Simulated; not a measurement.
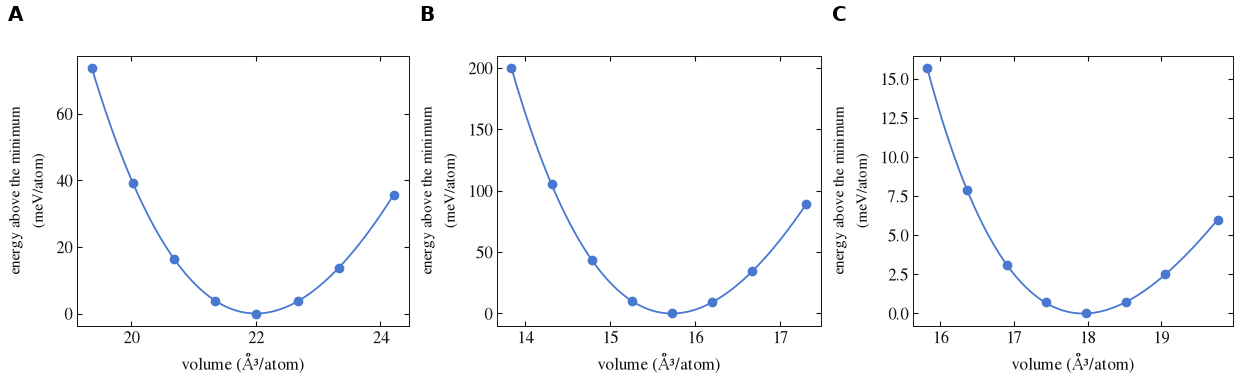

Each panel shows the energy above the minimum against volume for one of these solids: Ca₃GeN, Pm-3m (No. 221); CsBrF₆, R-3 (No. 148); ScPt₃, Pm-3m (No. 221).

Computed with an electronic-structure code: third-order Birch-Murnaghan fit to density functional energies at scaled volumes of the given relaxed cell, shape and atoms relaxed at each volume (as far as symmetry leaves them free); energies count from the fitted minimum; plane waves with PAW datasets, Γ-centred k mesh. Level: r2SCAN, no spin polarisation.

**Which panel belongs to which solid?**

A is Ca₃GeN (energy above the minimum from 0.0 meV/atom to 73.8 meV/atom, V0 22 Å³/atom, B0 60.5 GPa); B is ScPt₃ (energy above the minimum from 0.0 meV/atom to 200.1 meV/atom, V0 15.73 Å³/atom, B0 219 GPa); C is CsBrF₆ (energy above the minimum from 0.0 meV/atom to 15.7 meV/atom, V0 17.94 Å³/atom, B0 13.9 GPa).

For Ca₃GeN, limits of the calculation: no spin polarisation, a magnetic state may lie lower.

Cost: 24 of the runs behind this (inputs of 4 to 8 atoms) needed 17 s to 2.2 min of wall time each (median 22 s), on 1 to 2 threads of Arm Neoverse N1 or Arm Neoverse V1. The hosts were shared, so the times are rough. The program was a development build.
